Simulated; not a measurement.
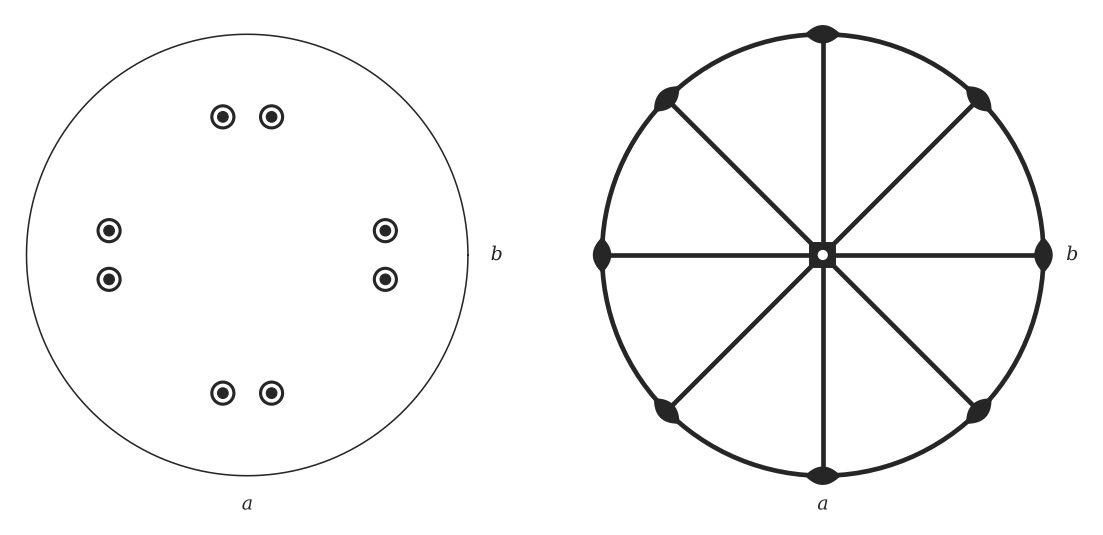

Stereographic projection: filled dots lie in the upper hemisphere, open rings in the lower; heavy lines are mirror planes (a heavy rim: a mirror in the plane of the page); lens, triangle, square and hexagon are 2-, 3-, 4- and 6-fold axes, a lens in an open square is −4, a triangle in an open hexagon −6; thin dashed diameters join the ends of axes that lie in the page; a small open circle marks inversion. The c axis points at the viewer. Left: one general form; right: the symmetry elements. Computed from the symmetry operations of a computed or model structure of composition LiMg.

Question: Name the crystal class.

Answer: 4/mmm (D4h), order 16, tetragonal system: one fourfold axis, four twofold axes, five mirror planes, an inversion centre.

Question: Which physical properties does it allow?

Answer: It is centrosymmetric, so neither piezoelectric nor pyroelectric; it is not chiral.

The PBEsol single point behind this (2 atoms in its input) took 14 s of wall time on one thread (processor not recorded). The program was a development build.
